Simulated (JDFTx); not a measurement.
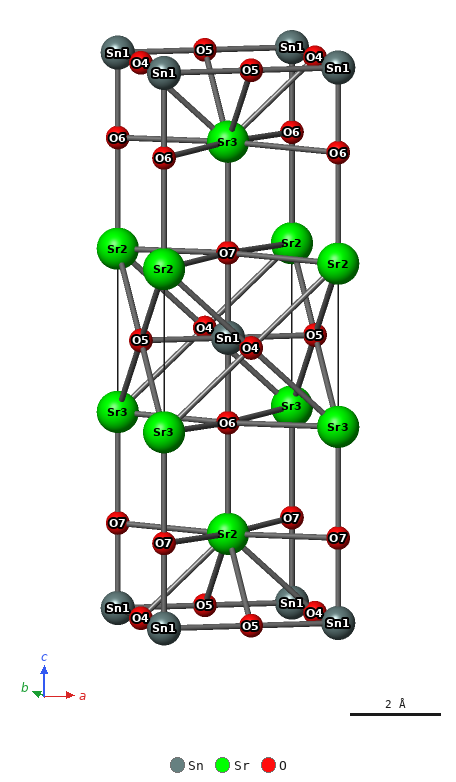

Figure 1. The structure as given in the input (ball-and-stick view of the cell 2 times as large as that of the calculation, set on its symmetry axes, seen slightly off an axis; atoms are numbered from 1 in the order of the input).

**Run report: Sr$_{2}$SnO$_{4}$, geometry relaxation (part 1 of 3)**

The run: geometry relaxation of Sr$_{2}$SnO$_{4}$ (7 atoms in the cell). Method and program: Kohn-Sham DFT of a periodic cell, PBEsol, PseudoDojo-SR-PBEsol-0.4.1-standard, no spin polarisation (JDFTx 1.7.0 (patched build)).

The structure derives from an entry of the Crystallography Open Database.

Output:
```
*************** JDFTx 1.7.0 (patched build) ***************

Input parsed successfully to the following command list (including defaults):
[... the input with its defaults ...]

---------- Setting up symmetries ----------

Non-trivial transmission matrix:
[   1   0   0  ]
[   0   1   0  ]
[   1   1   1  ]
with reduced lattice vectors:
[      0.000000      7.628824      3.814412  ]
[      7.628824      0.000000      3.814412  ]
[      0.000000      0.000000    -11.839134  ]

Found 16 point-group symmetries of the bravais lattice
Found 16 space-group symmetries with basis
Applied RMS atom displacement 0 bohrs to make symmetries exact.

---------- Initializing the Grid ----------
R =
[     -3.81441      3.81441      3.81441  ]
[      3.81441     -3.81441      3.81441  ]
[      11.8391      11.8391     -11.8391  ]
unit cell volume = 689.025
G =
[ -1.56759e-18   0.823611   0.265357  ]
[   0.823611 -1.56759e-18   0.265357  ]
[   0.823611   0.823611 -7.94758e-19  ]
Minimum fftbox size, Smin = [  108  108  108  ]
Chosen fftbox size, S = [  108  108  108  ]

---------- Initializing tighter grid for wavefunction operations ----------
R =
[     -3.81441      3.81441      3.81441  ]
[      3.81441     -3.81441      3.81441  ]
[      11.8391      11.8391     -11.8391  ]
unit cell volume = 689.025
G =
[ -1.56759e-18   0.823611   0.265357  ]
[   0.823611 -1.56759e-18   0.265357  ]
[   0.823611   0.823611 -7.94758e-19  ]
Minimum fftbox size, Smin = [  76  76  76  ]
Chosen fftbox size, S = [  80  80  80  ]

---------- Exchange Correlation functional ----------
Initalized PBEsol GGA exchange.
Initalized PBEsol GGA correlation.

---------- Setting up pseudopotentials ----------
Width of ionic core gaussian charges (only for fluid interactions / plotting) set to 0

Reading pseudopotential file 'pseudo/Sn.upf':
  'Sn' pseudopotential, 'PBESOL' functional
  Generated using ONCVPSP code by D. R. Hamann
  14 valence electrons, 3 orbitals, 6 projectors, 1001 radial grid points, with lMax = 2
    4D    l: 2   occupation: 10.0   eigenvalue: -0.947846
    5S    l: 0   occupation:  2.0   eigenvalue: -0.389375
    5P    l: 1   occupation:  2.0   eigenvalue: -0.136297
  Core radius for overlap checks: 2.33 bohrs.

Reading pseudopotential file 'pseudo/Sr.upf':
  'Sr' pseudopotential, 'PBESOL' functional
  Generated using ONCVPSP code by D. R. Hamann
  10 valence electrons, 3 orbitals, 6 projectors, 1001 radial grid points, with lMax = 2
    4S    l: 0   occupation:  2.0   eigenvalue: -1.502109
    4P    l: 1   occupation:  6.0   eigenvalue: -0.838136
    5S    l: 0   occupation:  2.0   eigenvalue: -0.129954
  Core radius for overlap checks: 1.50 bohrs.

Reading pseudopotential file 'pseudo/O.upf':
  'O' pseudopotential, 'PBESOL' functional
  Generated using ONCVPSP code by D. R. Hamann
  6 valence electrons, 2 orbitals, 5 projectors, 936 radial grid points, with lMax = 2
    2S    l: 0   occupation:  2.0   eigenvalue: -0.874950
    2P    l: 1   occupation:  4.0   eigenvalue: -0.329796
  Core radius for overlap checks: 1.39 bohrs.

Initialized 3 species with 7 total atoms.

Folded 1 k-points by 4x4x4 to 64 k-points.

---------- Setting up k-points, bands, fillings ----------
Reduced to 13 k-points under symmetry.
Computing the number of bands and number of electrons
Calculating initial fillings.
nElectrons:  58.000000   nBands: 38   nStates: 13

----- Setting up reduced wavefunction bases (one per k-point) -----
average nbasis = 8956.359 , ideal nbasis = 8957.836

---------- Setting up ewald sum ----------
Optimum gaussian width for ewald sums = 2.668064 bohr.
Real space sum over 1573 unit cells with max indices [  5  5  6  ]
Reciprocal space sum over 6859 terms with max indices [  9  9  9  ]

---------- Allocating electronic variables ----------
Initializing wave functions:  linear combination of atomic orbitals
Note: number of bands (38) exceeds available atomic orbitals (35)
Sn pseudo-atom occupations:   s ( 2 )  p ( 2 )  d ( 10 )
Sr pseudo-atom occupations:   s ( 2 2 )  p ( 6 )
O pseudo-atom occupations:   s ( 2 )  p ( 4 )
	FillingsUpdate:  mu: +0.661118202  nElectrons: 58.000000
LCAOMinimize: Iter:   0  F: -192.8125498344992934  |grad|_K:  9.727e-03  alpha:  1.000e+00
	FillingsUpdate:  mu: +0.509784888  nElectrons: 58.000000
LCAOMinimize: Iter:   1  F: -193.3327892790398721  |grad|_K:  2.070e-03  alpha:  4.312e-01  linmin: -2.274e-01  cgtest:  7.182e-01
LCAOMinimize: Encountered beta<0, resetting CG.
[... 12 lines of inner loops ...]
LCAOMinimize: Iter:   7  F: -193.3520807748721495  |grad|_K:  2.670e-07  alpha:  7.491e-01  linmin:  1.477e-04  cgtest:  2.726e-02
	FillingsUpdate:  mu: +0.474537430  nElectrons: 58.000000
LCAOMinimize: Iter:   8  F: -193.3520807753784823  |grad|_K:  1.103e-07  alpha:  7.538e-01  linmin: -3.636e-03  cgtest:  1.414e-02
LCAOMinimize: Converged (|Delta F|<1.000000e-06 for 2 iters).

--------- Lattice Minimization ---------

-------- Electronic minimization -----------
Will mix electronic density at each iteration.
	FillingsUpdate:  mu: +0.474537430  nElectrons: 58.000000
	FillingsUpdate:  mu: +0.445949185  nElectrons: 58.000000
SCF: Cycle:  0   F: -193.386971551728777   dF: -3.489e-02   |Residual|: 6.778e-01   |deigs|: 1.057e-01
	FillingsUpdate:  mu: +0.386327700  nElectrons: 58.000000
SCF: Cycle:  1   F: -193.862441595743064   dF: -4.755e-01   |Residual|: 1.394e-01   |deigs|: 6.018e-02
	FillingsUpdate:  mu: +0.390593235  nElectrons: 58.000000
SCF: Cycle:  2   F: -193.882519160793862   dF: -2.008e-02   |Residual|: 4.493e-02   |deigs|: 9.540e-03
	FillingsUpdate:  mu: +0.391591343  nElectrons: 58.000000
SCF: Cycle:  3   F: -193.883310015402117   dF: -7.909e-04   |Residual|: 1.935e-02   |deigs|: 3.305e-03
	FillingsUpdate:  mu: +0.392441148  nElectrons: 58.000000
SCF: Cycle:  4   F: -193.883463567149590   dF: -1.536e-04   |Residual|: 5.226e-03   |deigs|: 2.106e-03
	FillingsUpdate:  mu: +0.392696616  nElectrons: 58.000000
SCF: Cycle:  5   F: -193.883479301279351   dF: -1.573e-05   |Residual|: 3.080e-03   |deigs|: 7.083e-04
	FillingsUpdate:  mu: +0.392837218  nElectrons: 58.000000
SCF: Cycle:  6   F: -193.883487428837981   dF: -8.128e-06   |Residual|: 8.481e-04   |deigs|: 3.407e-04
	FillingsUpdate:  mu: +0.392909770  nElectrons: 58.000000
SCF: Cycle:  7   F: -193.883488560215028   dF: -1.131e-06   |Residual|: 2.847e-04   |deigs|: 2.786e-04
	FillingsUpdate:  mu: +0.392945373  nElectrons: 58.000000
SCF: Cycle:  8   F: -193.883488748251182   dF: -1.880e-07   |Residual|: 1.524e-04   |deigs|: 2.297e-04
	FillingsUpdate:  mu: +0.392943117  nElectrons: 58.000000
SCF: Cycle:  9   F: -193.883488815873022   dF: -6.762e-08   |Residual|: 4.241e-05   |deigs|: 2.236e-04
	FillingsUpdate:  mu: +0.392949694  nElectrons: 58.000000
SCF: Cycle: 10   F: -193.883488843535588   dF: -2.766e-08   |Residual|: 4.138e-05   |deigs|: 2.254e-04
	FillingsUpdate:  mu: +0.392951171  nElectrons: 58.000000
SCF: Cycle: 11   F: -193.883488854426332   dF: -1.089e-08   |Residual|: 8.162e-06   |deigs|: 1.937e-04
	FillingsUpdate:  mu: +0.392951380  nElectrons: 58.000000
SCF: Cycle: 12   F: -193.883488858520906   dF: -4.095e-09   |Residual|: 8.919e-06   |deigs|: 1.735e-04
	FillingsUpdate:  mu: +0.392951463  nElectrons: 58.000000
SCF: Cycle: 13   F: -193.883488860259746   dF: -1.739e-09   |Residual|: 1.856e-06   |deigs|: 1.684e-04
	FillingsUpdate:  mu: +0.392951460  nElectrons: 58.000000
SCF: Cycle: 14   F: -193.883488861019913   dF: -7.602e-10   |Residual|: 1.247e-06   |deigs|: 1.456e-04
	FillingsUpdate:  mu: +0.392951516  nElectrons: 58.000000
SCF: Cycle: 15   F: -193.883488861478099   dF: -4.582e-10   |Residual|: 8.101e-07   |deigs|: 1.853e-04
SCF: Converged (|Delta E|<1.000000e-09 for 2 iters).

Setting wave functions to eigenvectors of Hamiltonian
# Lattice vectors:
R =
[     -3.81441      3.81441      3.81441  ]
[      3.81441     -3.81441      3.81441  ]
[      11.8391      11.8391     -11.8391  ]
unit cell volume = 689.025

# Strain tensor in Cartesian coordinates:
[            0            0            0  ]
[            0            0            0  ]
[            0            0            0  ]

# Stress tensor in Cartesian coordinates [Eh/a0^3]:
[ -0.000116538            0            0  ]
[            0 -0.000116538            0  ]
[            0            0 -0.000457314  ]

# Ionic positions in lattice coordinates:
ion Sn   0.000000000000000   0.000000000000000   0.000000000000000 1
ion Sr   0.647000000000000   0.647000000000000   0.000000000000000 1
ion Sr   0.353000000000000   0.353000000000000   0.000000000000000 1
ion O   0.500000000000000   0.000000000000000   0.500000000000000 1
ion O   0.000000000000000   0.500000000000000   0.500000000000000 1
ion O   0.847000000000000   0.847000000000000   0.000000000000000 1
ion O   0.153000000000000   0.153000000000000   0.000000000000000 1

# Forces in Cartesian coordinates:
force Sn   0.000000000000000   0.000000000000000   0.000000000000000 1
force Sr   0.000000000000002   0.000000000000003  -0.006746596765862 1
force Sr   0.000000000000001   0.000000000000002   0.006746596765863 1
force O   0.000000000000000  -0.000000000000000   0.000000000000000 1
force O  -0.000000000000000  -0.000000000000000   0.000000000000000 1
force O  -0.000000000000004   0.000000000000000  -0.072427673916916 1
force O   0.000000000000006   0.000000000000006   0.072427673916918 1

# Energy components:
   Eewald =     -141.8189910026338794
       EH =       54.1312631270102074
     Eloc =     -158.0381742306365709
      Enl =      -22.8570919594319655
      Exc =      -55.3354798659875584
 Exc_core =       19.3690554145861924
       KE =      110.6659296556155141
-------------------------------------
     Etot =     -193.8834888614780994
       TS =        0.0000000000000003
-------------------------------------
        F =     -193.8834888614780994

LatticeMinimize: Iter:   0  F: -193.883488861478099  |grad|_K:  1.096e-01

#--- Lowdin population analysis ---
# oxidation-state Sn +1.514
# oxidation-state Sr +1.721 +1.721
# oxidation-state O -1.012 -1.012 -1.117 -1.117

-------- Electronic minimization -----------
Will mix electronic density at each iteration.
	FillingsUpdate:  mu: +0.392951516  nElectrons: 58.000000
	FillingsUpdate:  mu: +0.391326027  nElectrons: 58.000000
SCF: Cycle:  0   F: -193.820259655359365   dF: -2.265e-01   |Residual|: 2.640e-01   |deigs|: 9.609e-03
	FillingsUpdate:  mu: +0.387482703  nElectrons: 58.000000
SCF: Cycle:  1   F: -193.871653745890626   dF: -5.139e-02   |Residual|: 1.140e-01   |deigs|: 1.149e-02
	FillingsUpdate:  mu: +0.387307868  nElectrons: 58.000000
SCF: Cycle:  2   F: -193.891662873913333   dF: -2.001e-02   |Residual|: 3.256e-02   |deigs|: 1.020e-02
	FillingsUpdate:  mu: +0.386273141  nElectrons: 58.000000
SCF: Cycle:  3   F: -193.892882512934989   dF: -1.220e-03   |Residual|: 1.500e-02   |deigs|: 2.007e-03
	FillingsUpdate:  mu: +0.385857413  nElectrons: 58.000000
SCF: Cycle:  4   F: -193.893202129066481   dF: -3.196e-04   |Residual|: 6.482e-03   |deigs|: 1.711e-03
	FillingsUpdate:  mu: +0.385807904  nElectrons: 58.000000
SCF: Cycle:  5   F: -193.893317204163679   dF: -1.151e-04   |Residual|: 2.789e-03   |deigs|: 6.921e-04
	FillingsUpdate:  mu: +0.385626351  nElectrons: 58.000000
SCF: Cycle:  6   F: -193.893329089179844   dF: -1.189e-05   |Residual|: 1.481e-03   |deigs|: 2.978e-04
	FillingsUpdate:  mu: +0.385559781  nElectrons: 58.000000
SCF: Cycle:  7   F: -193.893331580325764   dF: -2.491e-06   |Residual|: 2.912e-04   |deigs|: 1.001e-04
	FillingsUpdate:  mu: +0.385520455  nElectrons: 58.000000
SCF: Cycle:  8   F: -193.893331872187105   dF: -2.919e-07   |Residual|: 2.368e-04   |deigs|: 4.212e-05
	FillingsUpdate:  mu: +0.385522250  nElectrons: 58.000000
SCF: Cycle:  9   F: -193.893332062848430   dF: -1.907e-07   |Residual|: 6.602e-05   |deigs|: 4.464e-05
	FillingsUpdate:  mu: +0.385522200  nElectrons: 58.000000
SCF: Cycle: 10   F: -193.893332098729388   dF: -3.588e-08   |Residual|: 4.698e-05   |deigs|: 3.006e-05
	FillingsUpdate:  mu: +0.385518542  nElectrons: 58.000000
SCF: Cycle: 11   F: -193.893332118395733   dF: -1.967e-08   |Residual|: 1.468e-05   |deigs|: 3.286e-05
	FillingsUpdate:  mu: +0.385517969  nElectrons: 58.000000
SCF: Cycle: 12   F: -193.893332123667221   dF: -5.271e-09   |Residual|: 1.134e-05   |deigs|: 2.738e-05
	FillingsUpdate:  mu: +0.385517974  nElectrons: 58.000000
SCF: Cycle: 13   F: -193.893332126076871   dF: -2.410e-09   |Residual|: 2.811e-06   |deigs|: 3.245e-05
	FillingsUpdate:  mu: +0.385518176  nElectrons: 58.000000
SCF: Cycle: 14   F: -193.893332127029765   dF: -9.529e-10   |Residual|: 2.902e-06   |deigs|: 4.093e-05
	FillingsUpdate:  mu: +0.385518158  nElectrons: 58.000000
SCF: Cycle: 15   F: -193.893332127354228   dF: -3.245e-10   |Residual|: 9.585e-07   |deigs|: 5.046e-05
SCF: Converged (|Delta E|<1.000000e-09 for 2 iters).

Setting wave functions to eigenvectors of Hamiltonian
# Lattice vectors:
R =
[     -3.81834      3.81834      3.81834  ]
[      3.81834     -3.81834      3.81834  ]
[       11.887       11.887      -11.887  ]
unit cell volume = 693.233

# Strain tensor in Cartesian coordinates:
[   0.00102931            0            0  ]
[            0   0.00102931            0  ]
[            0            0   0.00403918  ]

# Stress tensor in Cartesian coordinates [Eh/a0^3]:
[  -7.7909e-05            0            0  ]
[            0  -7.7909e-05            0  ]
[            0            0 -0.000254344  ]

# Ionic positions in lattice coordinates:
ion Sn  -0.000000000000000   0.000000000000000   0.000000000000000 1
ion Sr   0.646715072205934   0.646715072205934   0.000000000000000 1
ion Sr   0.353284927794065   0.353284927794065  -0.000000000000000 1
ion O   0.500000000000000   0.000000000000000   0.500000000000000 1
ion O  -0.000000000000000   0.500000000000000   0.500000000000000 1
ion O   0.843941175221430   0.843941175221430  -0.000000000000000 1
ion O   0.156058824778570   0.156058824778570   0.000000000000000 1

# Forces in Cartesian coordinates:
force Sn  -0.000000000000000  -0.000000000000000   0.000000000000000 1
force Sr   0.000000000000000  -0.000000000000002  -0.004061864061116 1
force Sr  -0.000000000000002  -0.000000000000002   0.004061864061116 1
force O   0.000000000000000  -0.000000000000000   0.000000000000000 1
force O  -0.000000000000000  -0.000000000000000  -0.000000000000000 1
force O   0.000000000000000   0.000000000000000  -0.047517587414990 1
force O   0.000000000000002   0.000000000000000   0.047517587414989 1

# Energy components:
   Eewald =     -142.3154219010213524
       EH =       53.4003549337626140
     Eloc =     -156.7532045956689046
      Enl =      -22.8270803846450541
      Exc =      -55.3002415579709634
 Exc_core =       19.3690552670912233
       KE =      110.5332061110982806
-------------------------------------
     Etot =     -193.8933321273542276
       TS =        0.0000000000000003
-------------------------------------
        F =     -193.8933321273542276

LatticeMinimize: Iter:   1  F: -193.893332127354228  |grad|_K:  7.087e-02  alpha:  1.000e+00  linmin: -3.702e-01

#--- Lowdin population analysis ---
# oxidation-state Sn +1.498
# oxidation-state Sr +1.721 +1.721
# oxidation-state O -1.007 -1.007 -1.117 -1.117

-------- Electronic minimization -----------
Will mix electronic density at each iteration.
	FillingsUpdate:  mu: +0.385518158  nElectrons: 58.000000
	FillingsUpdate:  mu: +0.388428935  nElectrons: 58.000000
SCF: Cycle:  0   F: -193.758949754108698   dF: -4.209e-01   |Residual|: 3.622e-01   |deigs|: 1.767e-02
	FillingsUpdate:  mu: +0.382704510  nElectrons: 58.000000
SCF: Cycle:  1   F: -193.858082486689000   dF: -9.913e-02   |Residual|: 1.583e-01   |deigs|: 1.491e-02
	FillingsUpdate:  mu: +0.380074901  nElectrons: 58.000000
SCF: Cycle:  2   F: -193.897071659791095   dF: -3.899e-02   |Residual|: 4.874e-02   |deigs|: 1.385e-02
	FillingsUpdate:  mu: +0.377295220  nElectrons: 58.000000
SCF: Cycle:  3   F: -193.899645880347407   dF: -2.574e-03   |Residual|: 2.196e-02   |deigs|: 2.833e-03
	FillingsUpdate:  mu: +0.375966494  nElectrons: 58.000000
SCF: Cycle:  4   F: -193.900240402138252   dF: -5.945e-04   |Residual|: 1.059e-02   |deigs|: 2.554e-03
	FillingsUpdate:  mu: +0.376057620  nElectrons: 58.000000
SCF: Cycle:  5   F: -193.900532457347595   dF: -2.921e-04   |Residual|: 4.099e-03   |deigs|: 1.062e-03
	FillingsUpdate:  mu: +0.375870137  nElectrons: 58.000000
SCF: Cycle:  6   F: -193.900558435810524   dF: -2.598e-05   |Residual|: 2.354e-03   |deigs|: 4.632e-04
	FillingsUpdate:  mu: +0.375644710  nElectrons: 58.000000
SCF: Cycle:  7   F: -193.900564221251386   dF: -5.785e-06   |Residual|: 4.406e-04   |deigs|: 1.604e-04
	FillingsUpdate:  mu: +0.375573654  nElectrons: 58.000000
SCF: Cycle:  8   F: -193.900564637942466   dF: -4.167e-07   |Residual|: 4.207e-04   |deigs|: 4.516e-05
	FillingsUpdate:  mu: +0.375603812  nElectrons: 58.000000
SCF: Cycle:  9   F: -193.900564934788036   dF: -2.968e-07   |Residual|: 1.653e-04   |deigs|: 2.242e-05
	FillingsUpdate:  mu: +0.375626206  nElectrons: 58.000000
SCF: Cycle: 10   F: -193.900565010295679   dF: -7.551e-08   |Residual|: 4.950e-05   |deigs|: 1.499e-05
	FillingsUpdate:  mu: +0.375619298  nElectrons: 58.000000
SCF: Cycle: 11   F: -193.900565038339039   dF: -2.804e-08   |Residual|: 2.816e-05   |deigs|: 2.474e-05
	FillingsUpdate:  mu: +0.375616387  nElectrons: 58.000000
SCF: Cycle: 12   F: -193.900565047703765   dF: -9.365e-09   |Residual|: 1.711e-05   |deigs|: 1.464e-05
	FillingsUpdate:  mu: +0.375615362  nElectrons: 58.000000
SCF: Cycle: 13   F: -193.900565051722936   dF: -4.019e-09   |Residual|: 1.718e-05   |deigs|: 1.414e-05
	FillingsUpdate:  mu: +0.375615634  nElectrons: 58.000000
SCF: Cycle: 14   F: -193.900565052468721   dF: -7.458e-10   |Residual|: 3.255e-05   |deigs|: 1.082e-05
	FillingsUpdate:  mu: +0.375614158  nElectrons: 58.000000
SCF: Cycle: 15   F: -193.900565054846538   dF: -2.378e-09   |Residual|: 3.689e-06   |deigs|: 1.342e-05
	FillingsUpdate:  mu: +0.375614293  nElectrons: 58.000000
SCF: Cycle: 16   F: -193.900565054935839   dF: -8.930e-11   |Residual|: 3.306e-06   |deigs|: 6.268e-06
	FillingsUpdate:  mu: +0.375614242  nElectrons: 58.000000
SCF: Cycle: 17   F: -193.900565054975459   dF: -3.962e-11   |Residual|: 2.916e-06   |deigs|: 1.514e-05
SCF: Converged (|Delta E|<1.000000e-09 for 2 iters).
```

Timing: the PBEsol cell relaxation behind this (7 atoms in its input) took 39 min on 2 threads of Arm Neoverse V1. The command was `jdftx -c 2 -i Sr2SnO4.in -o Sr2SnO4.out`. The host was shared with other jobs.
